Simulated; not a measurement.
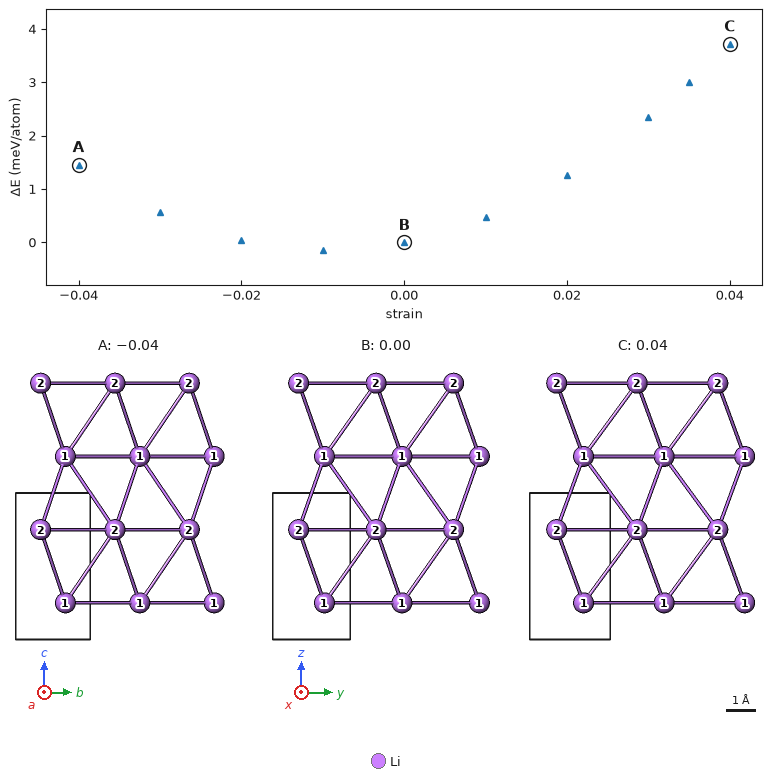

Solid Li (P6_3/mmc): the cell is strained along y alone, with the atoms kept at their fractional coordinates. x, y and z are the Cartesian axes of the input. The lettered frames are marked on the plot. Style: ball-and-stick. Shown: the cell of the calculation, repeated 2 × 3 × 2 with one cell outlined, along the a axis.

Theory: DFT r2SCAN, scalar-relativistic, plane waves, PAW. (plane-wave cutoff 500 eV; k-point mesh 18 × 18 × 10; occupations gaussian; smearing width 0.15 eV; no spin polarisation). Energies (free energies at the smearing named) are counted from the cell as listed in its source, which wasn't relaxed.

What does the scan show?

Of the computed points the lowest is at the strain −0.01, −0.15 meV/atom. The curvature at zero strain, (1/V) d²E/dε², is about 25 GPa; it is C₂₂ with clamped ions. The distortion takes the space group from P6_3/mmc to Cmcm. At the strain −0.04 the cell of the drawing goes b 3.111 → 3.018 Å, γ 120.0° → 121.0°.

Timing: 10 of the runs behind this (r2SCAN single point; inputs of 2 atoms) took 11 to 26 s of wall time each (median 23 s), on one thread of Arm Neoverse V1. The hosts were shared with other jobs. The program was a development build.
